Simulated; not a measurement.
Al$_{24}$N$_{25}$ (charge −1): single-point calculation (part 2 of 2)

The same run, continued: Al$_{24}$N$_{25}$ (defect cell, 49 atoms in the cell, total charge −1); DFT PBE, scalar-relativistic, plane waves, PAW, spin-polarised; cutoff 420 eV, 2×2×2 k-mesh, Gaussian smearing of 0.05 eV, collinear spins. The structure derives from a Materials Project entry.

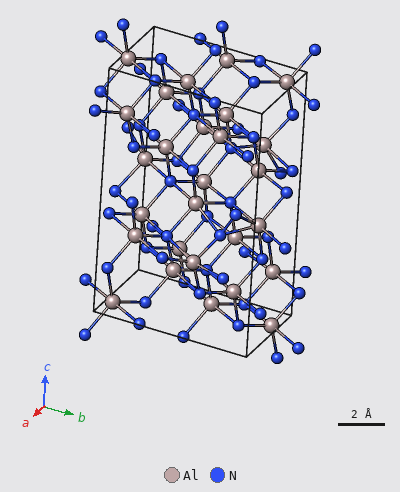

The structure (ball-and-stick view of the cell of the calculation, seen slightly off an axis; bonded neighbours outside the cell are drawn too). An atom can appear more than once, as a periodic image.

Output, continued
```
--- Forces (eV/Å), atoms counted from 1 ---
  atom   1  Al     0.06634380     0.52951810     0.10242000
  atom   2  Al     0.10409506     0.31962913    -0.13402403
  atom   3  Al     0.34671030     0.14601333    -0.12271394
  atom   4  Al     0.15721392     0.28674681     0.13745422
  atom   5  Al     0.53444937     0.36605185    -1.96092005
  atom   6  Al    -0.10856533    -0.65296851     1.96479344
  atom   7  Al     0.04107562    -0.36607178     0.11372084
  atom   8  Al    -0.17594535    -0.28905960    -0.12433120
  atom   9  Al    -0.23349362    -0.24609525     0.12118432
  atom  10  Al    -0.40431758    -0.31042535    -0.09084261
  atom  11  Al    -0.03526804     0.02111830     0.00325277
  atom  12  Al     0.00323277     0.00434346    -0.00390889
  atom  13  Al     0.11158746     0.15443642     0.00239369
  atom  14  Al     0.11085143     0.50913785     0.00570164
  atom  15  Al    -0.16301994     0.14663354     0.17692958
  atom  16  Al     1.44462241     0.36455237    -0.14631697
  atom  17  Al    -1.41780578     0.78592365     0.03368911
  atom  18  Al     0.09304973    -0.05638597    -0.01295554
  atom  19  Al     0.38273006    -1.44751345     0.11509513
  atom  20  Al    -0.19185944     0.05918218    -0.15322838
  atom  21  Al    -0.07675420    -0.17255284    -0.00485996
  atom  22  Al    -0.37136393    -0.34472012    -0.00201297
  atom  23  Al     0.13851421    -0.02849462    -0.02129908
  atom  24  Al     0.08493746    -0.09167883     0.02273012
  atom  25  N      0.02070127    -0.27712415    -0.07772807
  atom  26  N     -0.34335429    -0.54715765     0.02257447
  atom  27  N      0.05498070    -0.33382502    -0.13413259
  atom  28  N     -0.36512382    -0.20371213     0.09404768
  atom  29  N      1.06610033     2.30724793     2.89335161
  atom  30  N      0.01295203    -0.00229272    -0.00239601
  atom  31  N     -0.00921939     0.43013495    -0.07700185
  atom  32  N      0.31332325     0.12644129     0.10811383
  atom  33  N      0.24157263     0.11865649     0.07100081
  atom  34  N      0.29800340     0.55856214    -0.01701685
  atom  35  N      0.01574230    -0.02100767    -0.00005159
  atom  36  N      0.02018674    -0.00735578     0.00006774
  atom  37  N     -0.10566316    -0.25456734    -0.05283780
  atom  38  N     -0.15979464    -0.19829832     0.05069924
  atom  39  N     -0.91254682    -0.48355365    -0.64904639
  atom  40  N     -0.43778781    -0.24635252     0.52128307
  atom  41  N      0.45656842    -0.50514314     0.55327088
  atom  42  N      0.65807585    -0.13535019    -0.54050699
  atom  43  N     -0.03550178     0.99876809     0.60773803
  atom  44  N     -0.00052964     0.51361332    -0.53635177
  atom  45  N      0.09000061     0.23041862    -0.03243339
  atom  46  N      0.16400565     0.21670721     0.04014903
  atom  47  N     -0.07277134     0.03992340     0.00490234
  atom  48  N     -0.04624676     0.01775118    -0.00609597
  atom  49  N     -1.36467833    -2.02981463    -2.86355429
  max |Σ_I F_I| component: 1.58e-5 eV/Å
--- Band table (eV; the first three rows and the last of 16) ---
  k-point 0 ↑: bands = ["-8.7503", "-7.6866", "-6.8853", "-6.6636", "-5.9658", "-5.8706", "-5.8499", "-5.8181", "-5.7557", "-5.6339", "-5.6011", "-5.4887", "-5.3898", "-5.3466", "-5.3157", "-5.1666", "-5.1320", "-5.1104", "-5.0389", "-4.9364", "-4.7131", "-4.3483", "-4.1521", "-4.0946", "-0.6808", "1.6923", "1.7731", "1.7961", "1.9490", "2.1494", "2.2614", "2.6130", "2.6173", "2.6331", "2.9201", "2.9737", "2.9942", "3.0237", "3.0505", "3.0593", "3.1502", "3.2277", "3.4302", "3.7361", "4.0279", "4.1086", "4.2027", "4.2685", "4.3317", "4.5161", "4.5224", "4.5722", "4.5987", "4.9075", "5.1617", "5.2211", "5.2412", "5.3610", "5.4335", "5.4460", "5.4730", "5.5553", "5.5572", "5.6177", "5.6513", "5.6876", "5.7035", "5.7624", "5.7842", "5.9637", "5.9813", "6.0370", "6.0563", "6.1653", "6.4407", "6.4922", "6.6853", "7.0927", "7.1249", "7.1659", "7.2078", "7.2537", "7.3036", "7.3289", "7.3810", "7.4418", "7.4519", "7.5083", "7.5107", "7.5323", "7.5875", "7.5911", "7.6568", "7.6972", "7.7047", "7.9352", "9.0604", "10.4473", "10.7681", "12.3305", "13.0822", "13.8046", "13.8758", "13.9767", "14.0248", "14.1016", "14.2437", "14.3339", "14.3946", "14.4073", "14.4818", "14.6177", "14.6940", "14.8223", "14.9334", "15.0389", "15.0533", "15.1388", "15.5312", "15.7950", "15.8489", "16.0439", "16.2634", "16.3182", "16.4519", "16.7306", "16.8319", "17.0578", "17.3858", "17.5333", "17.8085", "17.8250", "17.8766", "17.8921", "17.9486", "17.9541", "17.9967", "18.0548", "18.0707", "18.1645", "18.2302", "18.2344", "18.2592", "18.3524", "18.5209", "18.6693", "18.6727", "18.7833", "18.8606"]
  k-point 1 ↑: bands = ["-8.7439", "-7.6698", "-7.1558", "-6.0372", "-5.9799", "-5.9383", "-5.8755", "-5.8525", "-5.8307", "-5.7800", "-5.6110", "-5.4957", "-5.4889", "-5.3924", "-5.3424", "-5.1872", "-5.0981", "-5.0571", "-4.9312", "-4.8928", "-4.5930", "-4.5531", "-4.1724", "-4.0676", "-0.6377", "2.0034", "2.0769", "2.1387", "2.1785", "2.2527", "2.2663", "2.3198", "2.3435", "2.3831", "2.4619", "2.5301", "2.6423", "2.7869", "3.0245", "3.2118", "3.2218", "3.3620", "3.5556", "3.8527", "3.9915", "4.1517", "4.1826", "4.2844", "4.4088", "4.5424", "4.5762", "4.6297", "4.7964", "5.0218", "5.1129", "5.2012", "5.2319", "5.2619", "5.3301", "5.3736", "5.4127", "5.4563", "5.4881", "5.5005", "5.6919", "5.7616", "5.8376", "5.8682", "6.0376", "6.0715", "6.0875", "6.2134", "6.3657", "6.3733", "6.6324", "6.6932", "6.6956", "6.8412", "6.8550", "7.0098", "7.0162", "7.0489", "7.1006", "7.2140", "7.2645", "7.3736", "7.4157", "7.4338", "7.4439", "7.4573", "7.4988", "7.5482", "7.5739", "7.8051", "7.8165", "8.6192", "8.7297", "10.4454", "10.8155", "13.1610", "13.3444", "13.9124", "14.0083", "14.0875", "14.1315", "14.1363", "14.2002", "14.2063", "14.2281", "14.4290", "14.4506", "14.4949", "14.5042", "14.5863", "14.5896", "14.7039", "14.7596", "14.8289", "14.8621", "15.4241", "15.5961", "15.9897", "16.1133", "16.6826", "17.0205", "17.0754", "17.1817", "17.1873", "17.2797", "17.4412", "17.5151", "17.8250", "17.9079", "17.9345", "18.1169", "18.1371", "18.1886", "18.2811", "18.3094", "18.3756", "18.5152", "18.5892", "18.6276", "18.6397", "18.7409", "18.8888", "18.9159", "18.9772", "19.0011"]
  k-point 2 ↑: bands = ["-8.7162", "-7.2263", "-7.1494", "-6.7582", "-6.4994", "-6.1084", "-6.1007", "-6.0719", "-5.9559", "-5.6835", "-5.6121", "-5.5281", "-5.0540", "-4.9685", "-4.9533", "-4.9283", "-4.8714", "-4.8375", "-4.8261", "-4.6595", "-4.5956", "-4.5781", "-4.4952", "-4.4421", "-0.6110", "1.9894", "2.0256", "2.0423", "2.0592", "2.0775", "2.2710", "2.4048", "2.5018", "2.6104", "2.7694", "2.8447", "2.8641", "3.0334", "3.0489", "3.1358", "3.1985", "3.3261", "3.4102", "3.4681", "3.6315", "3.7250", "3.8254", "4.0003", "4.3662", "4.4508", "4.5761", "4.6153", "4.6779", "4.7418", "5.1028", "5.1777", "5.2774", "5.3715", "5.3841", "5.4376", "5.4672", "5.5705", "5.6244", "5.7018", "5.7542", "5.7991", "5.8441", "5.9183", "5.9536", "6.0008", "6.0434", "6.1525", "6.2804", "6.3241", "6.3675", "6.4689", "6.5459", "6.6663", "6.7468", "6.8294", "7.0301", "7.0736", "7.1278", "7.2256", "7.3273", "7.5504", "7.5751", "7.6691", "7.7312", "7.7415", "7.7729", "7.8425", "8.0237", "8.0244", "8.0954", "8.2463", "8.3616", "10.2756", "10.8791", "13.4660", "13.5586", "13.6667", "13.7217", "13.7868", "13.8730", "14.0882", "14.2663", "14.4819", "14.5688", "14.6535", "14.7125", "14.7326", "14.8357", "14.8980", "14.9380", "15.0858", "15.2333", "15.2700", "15.3955", "15.5185", "15.7550", "16.0102", "16.3127", "16.8286", "16.9114", "16.9815", "17.0135", "17.0343", "17.1114", "17.2143", "17.3874", "17.4064", "17.4338", "17.5190", "17.5799", "17.5999", "17.6424", "17.6846", "17.8800", "17.9192", "18.0580", "18.0939", "18.1646", "18.2724", "18.3687", "18.4730", "18.5241", "18.5506", "18.6559"]
  k-point 7 ↓: bands = ["-8.7063", "-7.0273", "-7.0049", "-6.7698", "-6.6483", "-6.3212", "-6.2797", "-5.9486", "-5.8663", "-5.7527", "-5.6543", "-5.5131", "-5.3114", "-5.2932", "-5.2207", "-5.0576", "-4.8587", "-4.8347", "-4.7573", "-4.6821", "-4.3671", "-4.2956", "-4.2347", "-4.0701", "-0.5589", "1.6465", "1.7408", "2.0011", "2.1736", "2.1770", "2.2548", "2.4628", "2.6781", "2.9626", "2.9973", "3.0153", "3.0265", "3.0916", "3.1268", "3.2862", "3.4246", "3.6740", "3.7836", "3.7882", "3.8651", "3.8736", "3.9005", "3.9586", "3.9918", "4.0680", "4.0858", "4.1927", "4.2331", "4.3841", "4.4862", "4.5164", "4.7315", "4.7709", "4.8943", "5.1905", "5.3289", "5.5055", "5.5897", "5.6296", "5.6940", "5.7207", "5.8651", "5.8764", "6.0388", "6.0573", "6.1094", "6.2058", "6.3911", "6.4155", "6.6633", "6.6696", "6.8375", "7.1694", "7.1982", "7.2382", "7.2833", "7.3270", "7.3867", "7.4177", "7.4528", "7.4843", "7.5185", "7.5733", "7.5853", "7.6220", "7.6407", "7.8061", "8.1037", "8.1702", "8.2199", "8.2403", "8.3001", "10.1132", "10.8984", "12.9217", "13.2911", "13.9315", "14.0890", "14.1556", "14.2254", "14.4422", "14.4957", "14.5591", "14.5873", "14.7506", "14.8742", "14.9459", "15.3264", "15.7272", "15.8252", "15.8373", "15.8595", "15.9000", "15.9096", "16.0110", "16.0794", "16.1355", "16.1856", "16.2014", "16.3360", "16.4521", "16.4688", "16.5390", "16.5891", "16.7872", "16.8331", "16.8526", "16.8986", "17.0696", "17.1502", "17.1867", "17.4208", "17.4551", "17.8323", "17.9623", "18.0825", "18.1349", "18.1506", "18.2164", "18.2602", "18.2653", "18.4083", "18.4833", "18.5651"]
--- Löwdin populations: 49 sites ---
  site symbol       q [e]    m [muB]
     0     Al      1.8904     0.0000
     1     Al      1.8935     0.0000
     2     Al      1.8949     0.0000
     3     Al      1.8926     0.0000
     4     Al      1.8785     0.0000
     5     Al      1.8777     0.0000
     6     Al      1.8947    -0.0000
     7     Al      1.8927    -0.0000
     8     Al      1.8934    -0.0000
     9     Al      1.8903    -0.0000
    10     Al      1.8970    -0.0000
    11     Al      1.8885    -0.0000
    12     Al      1.8901     0.0000
    13     Al      1.8675    -0.0000
    14     Al      1.8989     0.0000
    15     Al      1.9049    -0.0000
    16     Al      1.8822    -0.0000
    17     Al      1.8827     0.0000
    18     Al      1.9057     0.0000
    19     Al      1.8987     0.0000
    20     Al      1.8900    -0.0000
    21     Al      1.8680     0.0000
    22     Al      1.8940     0.0000
    23     Al      1.8937     0.0000
    24      N      6.0620     0.0000
    25      N      6.0603    -0.0000
    26      N      6.0579    -0.0000
    27      N      6.0570     0.0000
    28      N      5.7431    -0.0000
    29      N      6.0535     0.0000
    30      N      6.0571     0.0000
    31      N      6.0580     0.0000
    32      N      6.0620     0.0000
    33      N      6.0606     0.0000
    34      N      6.0550     0.0000
    35      N      6.0551     0.0000
    36      N      6.0496     0.0000
    37      N      6.0560     0.0000
    38      N      6.0498     0.0000
    39      N      6.0270     0.0000
    40      N      6.0416     0.0000
    41      N      6.0419     0.0000
    42      N      6.0507     0.0000
    43      N      6.0271     0.0000
    44      N      6.0562     0.0000
    45      N      6.0497     0.0000
    46      N      6.0543     0.0000
    47      N      6.0558     0.0000
    48      N      5.7439    -0.0000
  spilling = 0.009868 (of n_electrons = 198.000000)
--- Bader charges: 49 sites ---
  site symbol  charge [e]  shift [e]    m [muB]
     0     Al      2.4586     0.0011     0.0000
     1     Al      2.4579     0.0010     0.0000
     2     Al      2.4597     0.0012     0.0000
     3     Al      2.4587     0.0011     0.0000
     4     Al      2.4577     0.0012     0.0000
     5     Al      2.4580     0.0012     0.0000
     6     Al      2.4597     0.0012     0.0000
     7     Al      2.4588     0.0011     0.0000
     8     Al      2.4580     0.0010     0.0000
     9     Al      2.4587     0.0012     0.0000
    10     Al      2.4595     0.0010     0.0000
    11     Al      2.4616     0.0011     0.0000
    12     Al      2.4621     0.0012     0.0000
    13     Al      2.4672     0.0010     0.0000
    14     Al      2.4605     0.0012     0.0000
    15     Al      2.4525     0.0020     0.0000
    16     Al      2.4838     0.0015     0.0000
    17     Al      2.4662     0.0010     0.0000
    18     Al      2.4526     0.0020     0.0000
    19     Al      2.4605     0.0012     0.0000
    20     Al      2.4621     0.0012     0.0000
    21     Al      2.4670     0.0010     0.0000
    22     Al      2.4631     0.0012     0.0000
    23     Al      2.4631     0.0012     0.0000
    24      N     -2.4851     0.0012     0.0000
    25      N     -2.4785     0.0014     0.0000
    26      N     -2.4821     0.0012     0.0000
    27      N     -2.4819     0.0014     0.0000
    28      N     -1.5912     0.0013     0.0000
    29      N     -2.4891     0.0011     0.0000
    30      N     -2.4820     0.0014     0.0000
    31      N     -2.4823     0.0012     0.0000
    32      N     -2.4850     0.0012     0.0000
    33      N     -2.4791     0.0014     0.0000
    34      N     -2.4779     0.0010     0.0000
    35      N     -2.4777     0.0011     0.0000
    36      N     -2.4730     0.0010     0.0000
    37      N     -2.4765     0.0011     0.0000
    38      N     -2.4538     0.0012     0.0000
    39      N     -2.4576     0.0009     0.0000
    40      N     -2.4586     0.0011     0.0000
    41      N     -2.4599     0.0011     0.0000
    42      N     -2.4553     0.0012     0.0000
    43      N     -2.4572     0.0009     0.0000
    44      N     -2.4766     0.0011     0.0000
    45      N     -2.4732     0.0010     0.0000
    46      N     -2.4727     0.0010     0.0000
    47      N     -2.4754     0.0011     0.0000
    48      N     -1.5860     0.0015     0.0000
  estimated error of the sums over rays = 5.3e-4 e
```

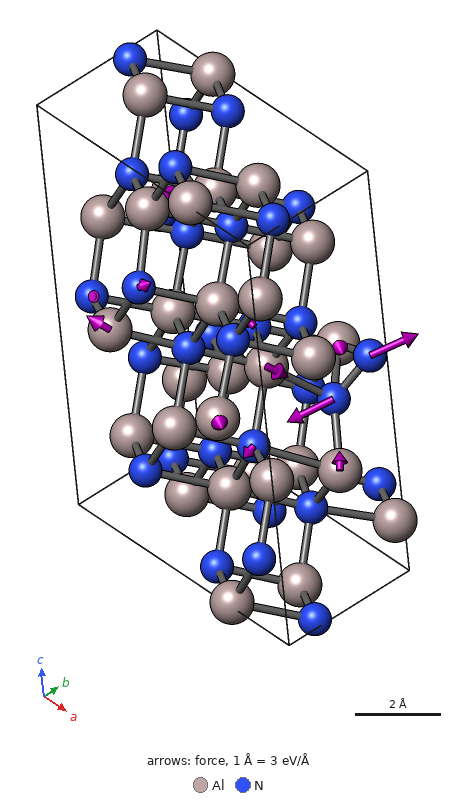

Forces on the atoms as pink arrows (ball-and-stick view of the cell of the calculation, seen slightly off an axis); the smallest are left out. The largest act on N29 (3.85 eV/Å); N49 (3.77 eV/Å); Al6 (2.07 eV/Å); Al5 (2.07 eV/Å), among others. Atoms are counted from 1 in the order of the input and aren't labelled in the picture. The geometry is not a stationary point of this energy.

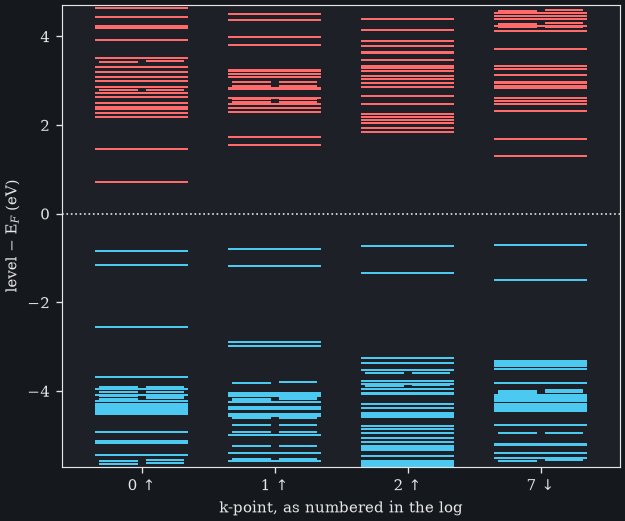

Kohn–Sham levels near the Fermi level (dotted) at the few k-points that the log prints; levels within 0.02 eV of each other stand side by side. Among these points the highest filled and lowest empty levels are 1.43 eV apart, which is the gap on the mesh.

Summary

```json
{"quantity": "outcome", "value": "converged"}
{"quantity": "electrons treated", "value": "198"}
{"quantity": "free energy", "value": "−22545.2987 eV"}
{"quantity": "Fermi energy", "value": "11.614 eV"}
{"quantity": "gap on the k-point mesh", "value": "1.43 eV"}
{"quantity": "net moment of the cell", "value": "0.00 μB"}
{"quantity": "integrated absolute moment", "value": "0.00 μB"}
{"quantity": "largest force (length of the vector)", "value": "3.851 eV/Å"}
{"quantity": "hardware", "value": "4 threads of Arm Neoverse V1, 24 GiB of memory available, shared host"}
{"quantity": "wall time", "value": "3.8 min (CPU time 15 min)"}
{"quantity": "peak memory", "value": "2.1 GiB"}
```

Remarks

The program warns: starting moments were lost or changed. The cell is charged and computed with a neutralising background, so its energy and pressure depend on the cell and aren't those of a real crystal.
